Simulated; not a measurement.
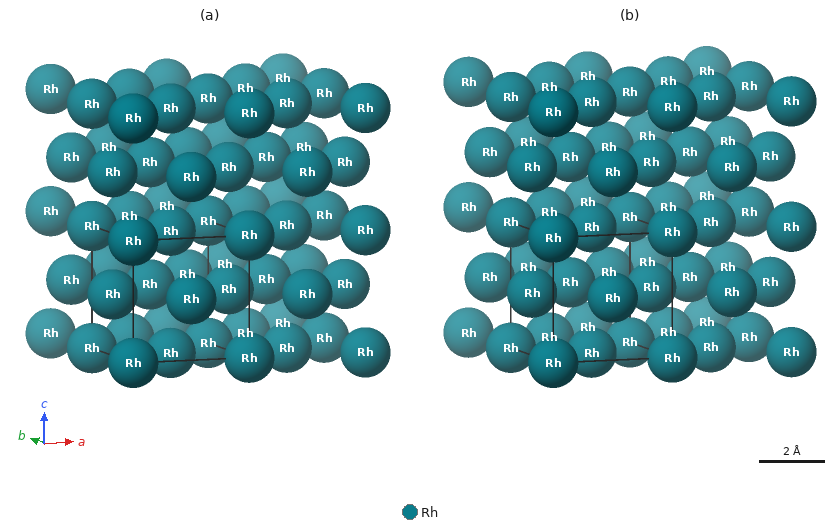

Left: a symmetric starting cell of Rh. Right: the same structure after one change, at the same scale. The picture is a spheres-only view of the conventional cell (4 times the calculation's cell), repeated 2 × 2 × 2 with one cell outlined, seen slightly off an axis. Lengths and directions refer to the drawn axes.

Level of theory: DFT LDA, scalar-relativistic, plane waves, PAW. Settings: plane-wave cutoff 420 eV; k-point mesh 18 × 18 × 18; occupations gaussian; smearing width 0.1 eV; no spin polarisation.

### What distinguishes the right structure from the left one?

All lengths are scaled by +2.6 % (volume +8.0 %), the atoms keeping their fractional coordinates. No relaxation follows. The starting cell wasn't computed here and needn't be at equilibrium, so the pressure needn't be due to the change alone.

### What does the change do?

The pressure is −27.4 GPa (not all of it need come from the change, since the unchanged cell can be under pressure at this level too). All forces vanish by symmetry. Some distances before and after: Rh–Rh 2.689 → 2.759 Å. The space group stays Fm-3m (No. 225).

The LDA single point behind this took 4.6 s of wall time on one thread (processor not recorded). The command was `dft run input.yaml --threads 1 --pin off --max-ram 1331MiB --backend cpu --events-out ev --progress --plain --runs-dir out`. The program was a development build.
